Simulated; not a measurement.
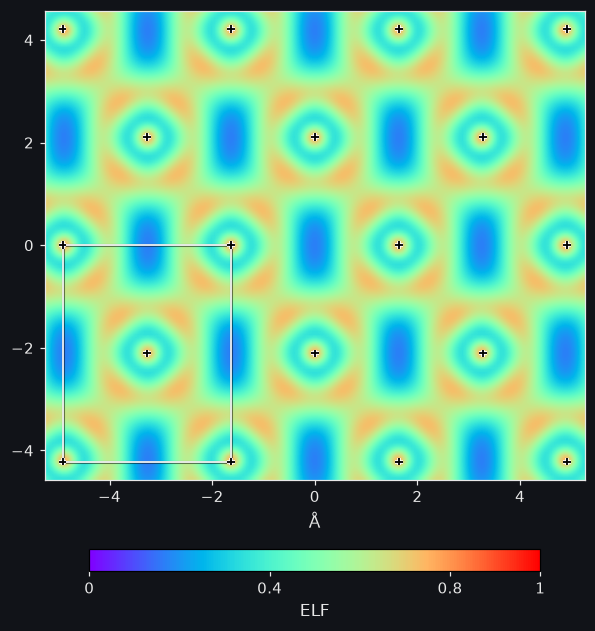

The electron localisation function on a plane through atoms (crosses mark nuclei in the plane).

Method: Kohn-Sham DFT of a periodic cell, HSE06, built-in PAW.

Candidates:
A. Ge, a = 2.79 Å, b = 5.20 Å, c = 2.70 Å, α = 90.00°, β = 90.00°, γ = 90.00°. Space group Cmmm; a cell that goes back to a database of computed crystals (as listed there, or changed since), not necessarily the ambient phase; computed pressure about −3 GPa in this cell.
B. Si, a = 3.28 Å, b = 3.28 Å, c = 2.66 Å, α = 90.00°, β = 90.00°, γ = 90.00°. Space group I4/mmm; a cell that goes back to a database of computed crystals (as listed there, or changed since), not necessarily the ambient phase.
C. Al, a = 3.20 Å, b = 3.20 Å, c = 3.20 Å, α = 90.00°, β = 90.00°, γ = 90.00°. Space group Im-3m; a cell that goes back to a database of computed crystals (as listed there, or changed since), not necessarily the ambient phase.

Question: Which system is this?

Answer: Candidate B: Si on the (101) plane of the conventional cell, which holds Si. Si–Si (2.67 Å): the ELF peaks at about 0.75 between the atoms.

Cost: 3 timed runs behind this (HSE06 single point) needed 11 to 28 s of wall time each, on one NVIDIA H100 GPU, with 2 threads of AMD EPYC 7R13 (Zen 3). The hosts were shared, so the times are rough. The program was a development build.
